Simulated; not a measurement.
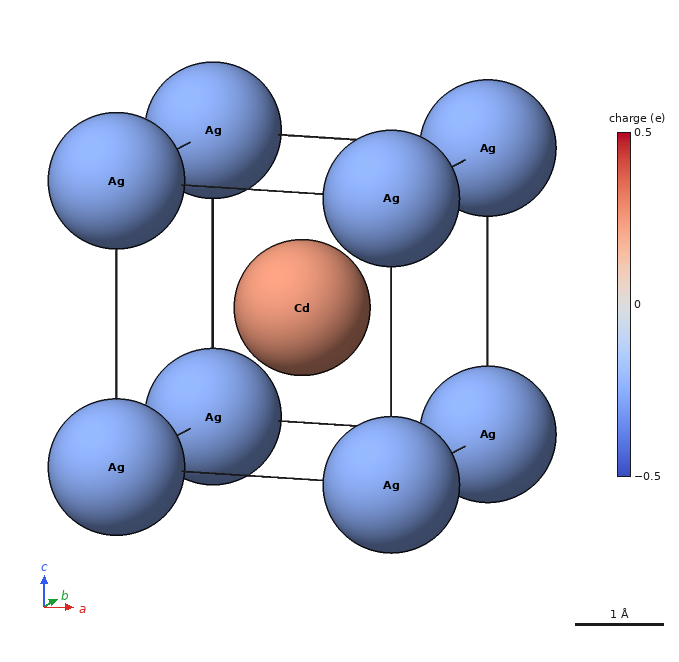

The crystal in a spheres-only representation, seen slightly off an axis. The frame is the simulation cell; atoms at its boundary are shown with their periodic copies. The atoms of this CdAg cell are coloured by their Bader charge.

Calculation details: DFT, PAW plane waves, PBE; a basis cut at 420 eV, Brillouin-zone sampling on a 10×10×10 mesh, Fermi-Dirac smearing of 0.1 eV, no spin polarisation.

Which element is the most positive, and which the most negative?

Answer. Most positive: Cd; most negative: Ag. Charges: about Cd +0.2 e; Ag -0.2 e. Little charge moves, as in a metallic or covalent solid.

Where the cell comes from: a structure as deposited in the Crystallography Open Database, scaled to 98.8 % of the listed volume. No relaxation was applied. It was the input of a calculation with the program.

At this level of theory the cell isn't at rest (compressed, at 6 GPa), so its distances can differ from those at equilibrium, the more so the softer the solid.

The run behind this (2 atoms in its input) needed 11 s on one thread (processor not recorded). The program was a development build.
